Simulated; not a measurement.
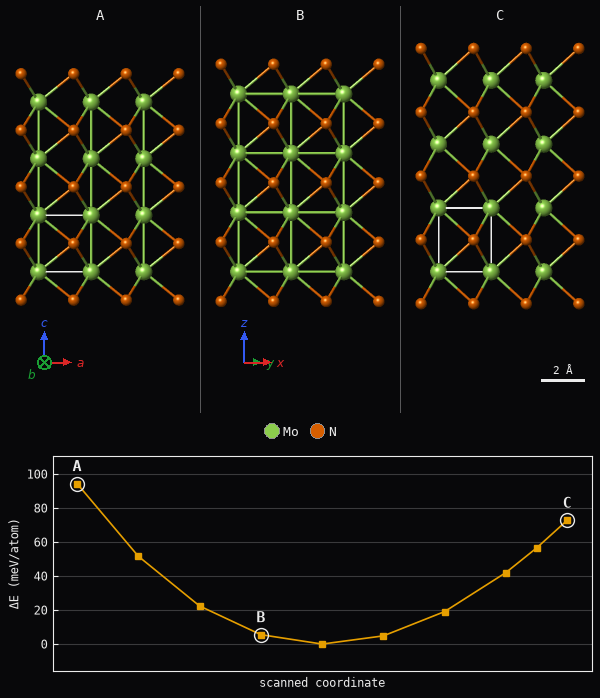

A scan of a crystal of MoN (P-6m2) along one coordinate. x, y and z are the Cartesian axes of the input. The picture is a ball-and-stick view of the cell of the calculation, repeated 2 × 2 × 3 with one cell outlined, seen along the b axis.

All numbers below come from DFT PBE, scalar-relativistic, plane waves, PAW. (plane-wave cutoff 420 eV; k-point mesh 24 × 24 × 22; occupations gaussian; smearing width 0.15 eV; no spin polarisation). Energies (free energies at the smearing named) are counted from the relaxed crystal.

What is being scanned?

Answer. The cell is strained along z alone, with the atoms kept at their fractional coordinates. In the frames the strain is −0.06 (A), −0.015 (B), 0.06 (C). The lowest computed point lies at the strain 0.00 (0.0 meV/atom). The curvature at zero strain, (1/V) d²E/dε², is about 730 GPa; it is C₃₃ with clamped ions. The distortion keeps the space group P-6m2. At the strain −0.06 the cell of the drawing goes c 2.848 → 2.677 Å.

Time and hardware: 10 of the runs behind this (PBE single point; inputs of 2 atoms) took 19 to 26 s of wall time each (median 19 s), on one thread of Arm Neoverse V1. The hosts were shared with other jobs. The program was a development build.
